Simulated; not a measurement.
Consider Mo$_{7}$Se$_{13}$ (cell with a defect).

Input

```
crystal:
  lattice:
    - [1.6604805877, -6.7107524001, -7.4957537383]
    - [-6.6419223508, 1.9173578286, -7.4957537383]
    - [4.9814417631, 4.7933945715, -7.4957537383]
  atoms:
    - { symbol: Mo, position: [0.1024514514, 0.2562976053, 0.6409129899] }
    - { symbol: Mo, position: [0.1793745284, 0.9486052976, 0.8716822207] }
    - { symbol: Mo, position: [0.0255283745, 0.563989913, 0.4101437591] }
    - { symbol: Mo, position: [0.8716822207, 0.1793745284, 0.9486052976] }
    - { symbol: Mo, position: [0.7178360668, 0.7947591437, 0.487066836] }
    - { symbol: Mo, position: [0.4101437591, 0.0255283745, 0.563989913] }
    - { symbol: Mo, position: [0.2562976053, 0.6409129899, 0.1024514514] }
    - { symbol: Mo, position: [0.9486052976, 0.8716822207, 0.1793745284] }
    - { symbol: Mo, position: [0.7947591437, 0.487066836, 0.7178360668] }
    - { symbol: Mo, position: [0.6409129899, 0.1024514514, 0.2562976053] }
    - { symbol: Mo, position: [0.487066836, 0.7178360668, 0.7947591437] }
    - { symbol: Mo, position: [0.3332206822, 0.3332206822, 0.3332206822] }
    - { symbol: Mo, position: [0.563989913, 0.4101437591, 0.0255283745] }
    - { symbol: Se, position: [0.3615833843, 0.5154295382, 0.9000449228] }
    - { symbol: Se, position: [0.4402042609, 0.2059591462, 0.1346620352] }
    - { symbol: Se, position: [0.2846603074, 0.8231218459, 0.669275692] }
    - { symbol: Se, position: [0.1325868462, 0.4376825829, 0.2123211255] }
    - { symbol: Se, position: [0.9769679997, 0.0538910766, 0.7461987689] }
    - { symbol: Se, position: [0.669275692, 0.2846603074, 0.8231218459] }
    - { symbol: Se, position: [0.5154295382, 0.9000449228, 0.3615833843] }
    - { symbol: Se, position: [0.200238655, 0.1300212643, 0.4556833614] }
    - { symbol: Se, position: [0.0538910766, 0.7461987689, 0.9769679997] }
    - { symbol: Se, position: [0.9000449228, 0.3615833843, 0.5154295382] }
    - { symbol: Se, position: [0.7461987689, 0.9769679997, 0.0538910766] }
    - { symbol: Se, position: [0.5923526151, 0.5923526151, 0.5923526151] }
    - { symbol: Se, position: [0.8231218459, 0.669275692, 0.2846603074] }
    - { symbol: Se, position: [0.5099904719, 0.6638366258, 0.0484520104] }
    - { symbol: Se, position: [0.5869135489, 0.3561443181, 0.2792212412] }
    - { symbol: Se, position: [0.433067395, 0.9715289335, 0.8176827796] }
    - { symbol: Se, position: [0.2792212412, 0.5869135489, 0.3561443181] }
    - { symbol: Se, position: [0.1346547128, 0.1947877248, 0.8945785181] }
    - { symbol: Se, position: [0.8176827796, 0.433067395, 0.9715289335] }
    - { symbol: Se, position: [0.6638366258, 0.0484520104, 0.5099904719] }
    - { symbol: Se, position: [0.3561443181, 0.2792212412, 0.5869135489] }
    - { symbol: Se, position: [0.2038282185, 0.8975674557, 0.1307252723] }
    - { symbol: Se, position: [0.0484520104, 0.5099904719, 0.6638366258] }
    - { symbol: Se, position: [0.8906259463, 0.1162289093, 0.2169700738] }
    - { symbol: Se, position: [0.7407597027, 0.7407597027, 0.7407597027] }
    - { symbol: Se, position: [0.9715289335, 0.8176827796, 0.433067395] }
    - { symbol: Mo, position: [0.1717938311, 0.1749728833, 0.1523419305], spin: 2.0 }
  host:
    lattice:
      - [1.6604805877, 0.9586789143, 7.4957537383]
      - [-1.6604805877, 0.9586789143, 7.4957537383]
      - [0.0, -1.9173578286, 7.4957537383]
    atoms:
      - { symbol: Mo, position: [0.6667793178, 0.6667793178, 0.6667793178] }
      - { symbol: Se, position: [0.4076473849, 0.4076473849, 0.4076473849] }
      - { symbol: Se, position: [0.2592402973, 0.2592402973, 0.2592402973] }
basis:
  ecutwfc: 420
  xc_grid: 2
kpoints:
  mp_grid: { grid: [2, 2, 2], shift: [0.5, 0.5, 0.5] }
hamiltonian:
  xc: pbe
scf:
  occupations: { method: gaussian, width: 0.01 }
output:
  forces: true
  stress: false
  eigenvalues: true
  populations: true
  charged_corrections: { defect_position: [0.16826923, 0.17067308, 0.16105769] }
  write_density: true
  write_potential: true
  elf: true
  volumetric_format: npy
magnetization:
  spin_polarized: true
relax:
  adjacent_minimum: "off"
  f_tol: 0.025
  max_steps: 45
```

Run with:

```sh
dft run input.yaml --threads 4 --pin off --max-ram 10240MiB --backend cpu --events-out ev --progress --plain --runs-dir out
```

The fields are those of the run's last geometry, not of the input's.

Spin-polarised.

All numbers below come from an electronic-structure code, DFT PBE, scalar-relativistic, plane waves, PAW.

> What can the converged valence pseudo-density, electron localisation function and spin density tell about the bonding?

Mo–Se (2.54 Å): ρ at the midpoint is about 0.53 e/Å³; the ELF is about 0.50 at the midpoint.
Mo–Se (2.59 Å): the density is about 0.47 e/Å³ at the midpoint; the ELF is about 0.50 at the midpoint.
The largest spin moments sit on Mo: +2.9 μB in one cell of 40 atoms, with smaller moments on other sites: Mo (up to +0.22 μB): with much of the spin spread outside that site. The cell of the calculation (40 atoms) carries 6.0 μB of net spin moment.

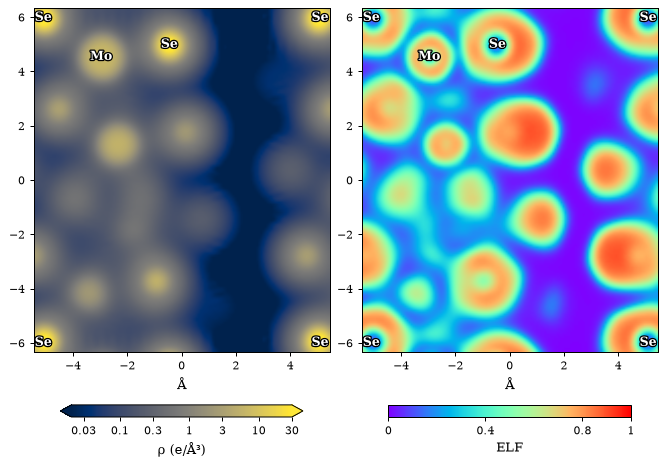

Computed valence pseudo-density and electron localisation function on the (110) plane of the calculation cell, in this order. Atoms just off the plane (Mo, 0.4 Å away and Se, 0.5 Å away) can leave unmarked features too.

Cost: the PBE relaxation behind this (40 atoms in its input) took 37 min on 4 threads of Arm Neoverse V1, with a peak memory of 6.5 GiB. The machine was shared, and the program was a development build.
